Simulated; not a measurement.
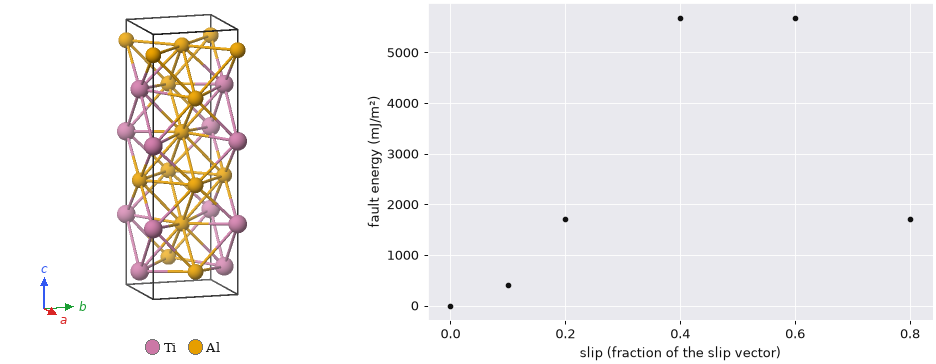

The figure shows the fault energy against slip for TiAl₂, space group Cmmm (No. 65). The cell is drawn beside the plot.

Starting cell:
```
CELL_PARAMETERS angstrom
-3.90067 0.00000 0.00000
0.00000 0.00000 -3.97242
0.00000 -12.05255 0.00000
ATOMIC_POSITIONS crystal
Ti 0.00000 0.00000 0.57812
Ti 0.50000 0.00000 0.07812
Ti 0.00000 0.00000 0.26568
Ti 0.50000 0.00000 0.76568
Al 0.00000 0.00000 0.92190
Al 0.50000 0.00000 0.42190
Al 0.00000 0.50000 0.74900
Al 0.50000 0.50000 0.24900
Al 0.00000 0.50000 0.09480
Al 0.50000 0.50000 0.59480
Al 0.00000 0.50000 0.42190
Al 0.50000 0.50000 0.92190
```

Computed with an electronic-structure code: rigid slide of a crystal across a plane by tilting cell vector c, one fault a cell, unrelaxed, by plane-wave density functional theory with PAW datasets, free energies less that of the undisturbed cell; scalar-relativistic. Level: PBEsol, no spin polarisation.

wave cutoff 420 eV; k mesh 12×12×4; occupations Gaussian; smearing width 0.15 eV; k shift (0, 0, 0) (mesh steps); start relaxed; height of the cut 0 (fraction of cell vector c); slip vector (0, 1) (multiples of cell vectors a and b).

The points at slip 0.6 and 0.8 follow from computed ones by symmetry.

From this curve and the settings, what does the calculation give for the shear traction at the same points?

The shear traction goes from 0.00 GPa at slip 0.0 to −44.00 GPa at 0.8, not monotonically, with a high of 44.00 GPa at 0.2.

```json
{"slip (fraction of the slip vector)": "0.0", "shear traction (GPa)": "0.00"}
{"slip (fraction of the slip vector)": "0.1", "shear traction (GPa)": "21.19"}
{"slip (fraction of the slip vector)": "0.2", "shear traction (GPa)": "44.00"}
{"slip (fraction of the slip vector)": "0.4", "shear traction (GPa)": "38.37"}
{"slip (fraction of the slip vector)": "0.6", "shear traction (GPa)": "-38.37"}
{"slip (fraction of the slip vector)": "0.8", "shear traction (GPa)": "-44.00"}
```

Caveats: atoms far too close at some points of the scan.

Cost: 4 of the runs behind this (PBEsol single point; inputs of 12 atoms) took 44 to 71 s of wall time each, on 2 threads of Arm Neoverse V2. Launch command: `dft run input.yaml --threads 2 --pin off --max-ram 5120MiB --backend cpu --events-out ev --progress --plain --runs-dir out`. The hosts were shared, so the times are rough. The program was a development build.
